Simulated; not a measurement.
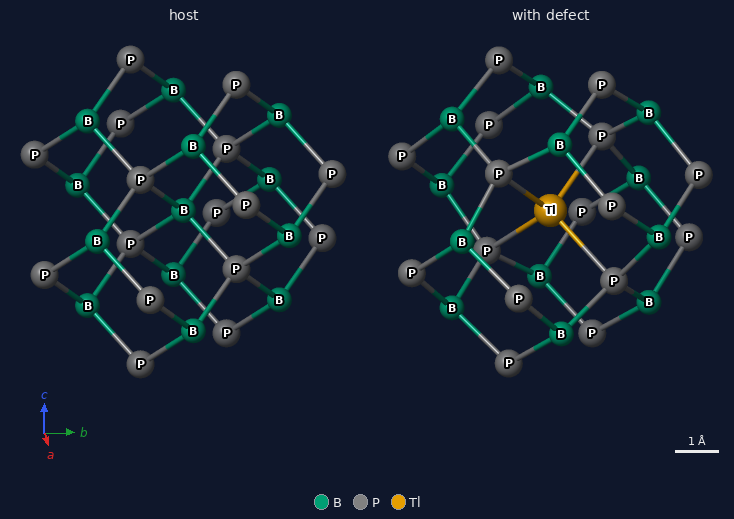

Left: perfect BP. Right: the same region with one point defect, after relaxing the atoms in a supercell of 32 sites. A ball-and-stick model of the atoms within 3.8 Å of one point, seen from a free direction.

Level of theory: DFT PBE, scalar-relativistic, plane waves, PAW. Settings: plane-wave cutoff 420 eV; k-point mesh 1 × 1 × 1; occupations gaussian; smearing width 0.01 eV; collinear spin. The cell is small and the k-mesh coarse, so the numbers are rough. A uniform background neutralises the charged cell. The axes drawn are those of the host's conventional cell.

Question: Which defect is it?

Answer: A boron atom is replaced by thallium.

The charge state of the cell is −1.

Question: How does the lattice respond?

Answer: In the host the B atom has 4 P at 1.97 Å; the Tl atom ends with 4 P at 2.37 Å. Of the host's atoms, a phosphorus atom moves furthest from its site, by 0.40 Å. The cell's net moment is 1.00 μB.

Wall time of the runs with 32 atoms in the input, where recorded: PBE single point, 1.7 s on 4 threads of Arm Neoverse N1; PBE relaxation, 14 s on 4 threads of Intel Xeon Platinum 8259CL (Skylake/Cascade Lake). This isn't a like-for-like benchmark. The machines were shared, so the times are rough. The program was a development build.
